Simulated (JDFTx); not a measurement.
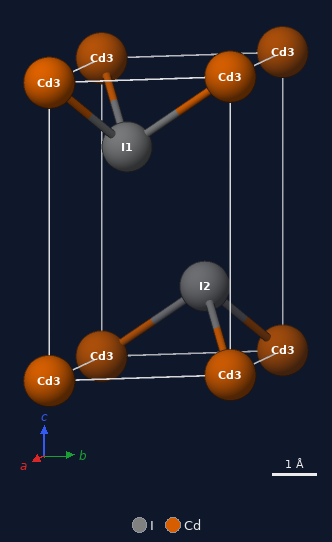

**Figure 1.** The structure (ball-and-stick view of the cell of the calculation, seen slightly off an axis; atoms are numbered from 1 in the order of the input).

**Band-structure run, with input and output: CdI2**

System: CdI2 (3 atoms in the cell).
Method: Kohn-Sham DFT of a periodic cell, LDA, PseudoDojo-SR-LDA-0.4.1-standard, no spin polarisation (JDFTx 1.7.0 (patched build)).

The structure derives from an entry of the Crystallography Open Database.

The input:
```
lattice \
    4.2440000000    -2.1220000000     0.0000000000 \
    0.0000000000     3.6754118137     0.0000000000 \
    0.0000000000     0.0000000000     6.8590000000
latt-scale 1.889726124626 1.889726124626 1.889726124626
coords-type Lattice
ion I      0.6666666667     0.3333333333     0.7508000000 1
ion I      0.3333333333     0.6666666667     0.2492000000 1
ion Cd     0.0000000000     0.0000000000     0.0000000000 1

ion-species pseudo/I.upf
ion-species pseudo/Cd.upf
elec-cutoff 51 408
elec-ex-corr lda-PW
elec-smearing Fermi 0.0018374661
elec-n-bands 24
electronic-minimize nIterations 30 energyDiffThreshold 1e-06
davidson-band-ratio 1.3
forces-output-coords Cartesian
include path.kpoints
symmetries none
fix-electron-density run.$VAR

dump-name bands.$VAR
dump End Ecomponents EigStats BandEigs Kpoints Forces
```

File path.kpoints:
```
kpoint +0.0000000000 +0.0000000000 +0.0000000000 0.020000000000
kpoint +0.0833333333 +0.0000000000 +0.0000000000 0.020000000000
kpoint +0.1666666667 +0.0000000000 +0.0000000000 0.020000000000
kpoint +0.2500000000 +0.0000000000 +0.0000000000 0.020000000000
kpoint +0.3333333333 +0.0000000000 +0.0000000000 0.020000000000
kpoint +0.4166666667 +0.0000000000 +0.0000000000 0.020000000000
kpoint +0.5000000000 +0.0000000000 +0.0000000000 0.020000000000
kpoint +0.4444444444 +0.1111111111 +0.0000000000 0.020000000000
kpoint +0.3888888889 +0.2222222222 +0.0000000000 0.020000000000
kpoint +0.3333333333 +0.3333333333 +0.0000000000 0.020000000000
kpoint +0.2916666667 +0.2916666667 +0.0000000000 0.020000000000
kpoint +0.2500000000 +0.2500000000 +0.0000000000 0.020000000000
kpoint +0.2083333333 +0.2083333333 +0.0000000000 0.020000000000
kpoint +0.1666666667 +0.1666666667 +0.0000000000 0.020000000000
kpoint +0.1250000000 +0.1250000000 +0.0000000000 0.020000000000
kpoint +0.0833333333 +0.0833333333 +0.0000000000 0.020000000000
kpoint +0.0416666667 +0.0416666667 +0.0000000000 0.020000000000
kpoint +0.0000000000 +0.0000000000 +0.0000000000 0.020000000000
kpoint +0.0000000000 +0.0000000000 +0.1666666667 0.020000000000
kpoint +0.0000000000 +0.0000000000 +0.3333333333 0.020000000000
kpoint +0.0000000000 +0.0000000000 +0.5000000000 0.020000000000
kpoint +0.0714285714 +0.0000000000 +0.5000000000 0.020000000000
kpoint +0.1428571429 +0.0000000000 +0.5000000000 0.020000000000
kpoint +0.2142857143 +0.0000000000 +0.5000000000 0.020000000000
kpoint +0.2857142857 +0.0000000000 +0.5000000000 0.020000000000
kpoint +0.3571428571 +0.0000000000 +0.5000000000 0.020000000000
kpoint +0.4285714286 +0.0000000000 +0.5000000000 0.020000000000
kpoint +0.5000000000 +0.0000000000 +0.5000000000 0.020000000000
kpoint +0.4583333333 +0.0833333333 +0.5000000000 0.020000000000
kpoint +0.4166666667 +0.1666666667 +0.5000000000 0.020000000000
kpoint +0.3750000000 +0.2500000000 +0.5000000000 0.020000000000
kpoint +0.3333333333 +0.3333333333 +0.5000000000 0.020000000000
kpoint +0.2962962963 +0.2962962963 +0.5000000000 0.020000000000
kpoint +0.2592592593 +0.2592592593 +0.5000000000 0.020000000000
kpoint +0.2222222222 +0.2222222222 +0.5000000000 0.020000000000
kpoint +0.1851851852 +0.1851851852 +0.5000000000 0.020000000000
kpoint +0.1481481481 +0.1481481481 +0.5000000000 0.020000000000
kpoint +0.1111111111 +0.1111111111 +0.5000000000 0.020000000000
kpoint +0.0740740741 +0.0740740741 +0.5000000000 0.020000000000
kpoint +0.0370370370 +0.0370370370 +0.5000000000 0.020000000000
kpoint +0.0000000000 +0.0000000000 +0.5000000000 0.020000000000
kpoint +0.5000000000 +0.0000000000 +0.5000000000 0.020000000000
kpoint +0.5000000000 +0.0000000000 +0.3750000000 0.020000000000
kpoint +0.5000000000 +0.0000000000 +0.2500000000 0.020000000000
kpoint +0.5000000000 +0.0000000000 +0.1250000000 0.020000000000
kpoint +0.5000000000 +0.0000000000 +0.0000000000 0.020000000000
kpoint +0.3333333333 +0.3333333333 +0.0000000000 0.020000000000
kpoint +0.3333333333 +0.3333333333 +0.1666666667 0.020000000000
kpoint +0.3333333333 +0.3333333333 +0.3333333333 0.020000000000
kpoint +0.3333333333 +0.3333333333 +0.5000000000 0.020000000000
```

Launched with:
```bash
jdftx -c 1 -i bands.in -o bands.out
```

What the program printed:
```
*************** JDFTx 1.7.0 (patched build) ***************

Input parsed successfully to the following command list (including defaults):
[... the input with its defaults ...]

---------- Initializing the Grid ----------
R =
[         8.02        -4.01            0  ]
[            0      6.94552            0  ]
[            0            0      12.9616  ]
unit cell volume = 722.003
G =
[    0.78344   0.452319         -0  ]
[          0   0.904638          0  ]
[          0         -0   0.484753  ]
Minimum fftbox size, Smin = [  76  76  120  ]
Chosen fftbox size, S = [  80  80  120  ]

---------- Initializing tighter grid for wavefunction operations ----------
R =
[         8.02        -4.01            0  ]
[            0      6.94552            0  ]
[            0            0      12.9616  ]
unit cell volume = 722.003
G =
[    0.78344   0.452319         -0  ]
[          0   0.904638          0  ]
[          0         -0   0.484753  ]
Minimum fftbox size, Smin = [  52  52  84  ]
Chosen fftbox size, S = [  54  54  84  ]

---------- Exchange Correlation functional ----------
Initalized Slater LDA exchange.
Initalized Perdew-Wang LDA correlation.

---------- Setting up pseudopotentials ----------
Width of ionic core gaussian charges (only for fluid interactions / plotting) set to 0

Reading pseudopotential file 'pseudo/I.upf':
  'I' pseudopotential, 'SLA  PW   NOGX NOGC' functional
  Generated using ONCVPSP code by D. R. Hamann
  7 valence electrons, 2 orbitals, 6 projectors, 1001 radial grid points, with lMax = 2
    5S    l: 0   occupation:  2.0   eigenvalue: -0.648701
    5P    l: 1   occupation:  5.0   eigenvalue: -0.266021
  Core radius for overlap checks: 2.24 bohrs.

Reading pseudopotential file 'pseudo/Cd.upf':
  'Cd' pseudopotential, 'SLA  PW   NOGX NOGC' functional
  Generated using ONCVPSP code by D. R. Hamann
  20 valence electrons, 4 orbitals, 6 projectors, 1001 radial grid points, with lMax = 2
    4S    l: 0   occupation:  2.0   eigenvalue: -3.889722
    4P    l: 1   occupation:  6.0   eigenvalue: -2.461797
    4D    l: 2   occupation: 10.0   eigenvalue: -0.437264
    5S    l: 0   occupation:  2.0   eigenvalue: -0.218845
  Core radius for overlap checks: 1.32 bohrs.

Initialized 2 species with 3 total atoms.

Folded 50 k-points by 1x1x1 to 50 k-points.

---------- Setting up k-points, bands, fillings ----------
No reducable k-points.
Computing the number of bands and number of electrons
Calculating initial fillings.
nElectrons:  34.000000   nBands: 24   nStates: 50

----- Setting up reduced wavefunction bases (one per k-point) -----
average nbasis = 12557.960 , ideal nbasis = 12559.954

---------- Setting up ewald sum ----------
Optimum gaussian width for ewald sums = 2.980136 bohr.
Real space sum over 1521 unit cells with max indices [  6  6  4  ]
Reciprocal space sum over 2873 terms with max indices [  6  6  8  ]

---------- Allocating electronic variables ----------
Reading n from file 'run.n' ... done
Initializing wave functions:  linear combination of atomic orbitals
Note: number of bands (24) exceeds available atomic orbitals (18)

----------- Band structure minimization -------------
Minimization will be done independently for each quantum number.

---- Minimization of quantum number:     0  [ +0.0000000 +0.0000000 +0.0000000 ]  0.040000000 ----
BandDavidson: Iter:   0  Eband: -0.244186496733945
BandDavidson: Iter:   1  Eband: -0.286823137205489  dEband: -4.263664e-02
BandDavidson: Iter:   2  Eband: -0.294916019324970  dEband: -8.092882e-03
BandDavidson: Iter:   3  Eband: -0.296568841908509  dEband: -1.652823e-03
[... 667 lines of inner loops ...]
BandDavidson: Iter:   9  Eband: -0.303947366873515  dEband: -1.092091e-06
BandDavidson: Iter:  10  Eband: -0.303947887845989  dEband: -5.209725e-07
BandDavidson: Converged (dEband<1.000000e-06)
	FillingsUpdate:  mu: +0.205582310  nElectrons: 34.000000

Dumping 'bands.eigStats' ...
	eMin: -3.558282 at state 18 ( [ +0.000000 +0.000000 +0.166667 ] spin 0 )
	HOMO: +0.164751 at state 20 ( [ +0.000000 +0.000000 +0.500000 ] spin 0 )
	mu  : +0.205582
	LUMO: +0.245018 at state 42 ( [ +0.500000 +0.000000 +0.375000 ] spin 0 )
	eMax: +0.537036 at state 43 ( [ +0.500000 +0.000000 +0.250000 ] spin 0 )
	HOMO-LUMO gap: +0.080267
	Optical gap  : +0.085635 at state 17 ( [ +0.000000 +0.000000 +0.000000 ] spin 0 )
Done!
```

Summary:

- outcome: converged
- space group (tolerance 0.01 Å): P-3m1 (164)
- electrons treated: 34
- gap on the band path: 2.18 eV
- hardware: 1 thread of Arm Neoverse V2, 24 GiB of memory available, shared host
- wall time: 2.2 min
- peak memory: 0.36 GiB

Remarks:

Points of doubt noted for this run: coarse mesh. The k-point mesh is coarse for a cell of this size, so the results may not be converged.
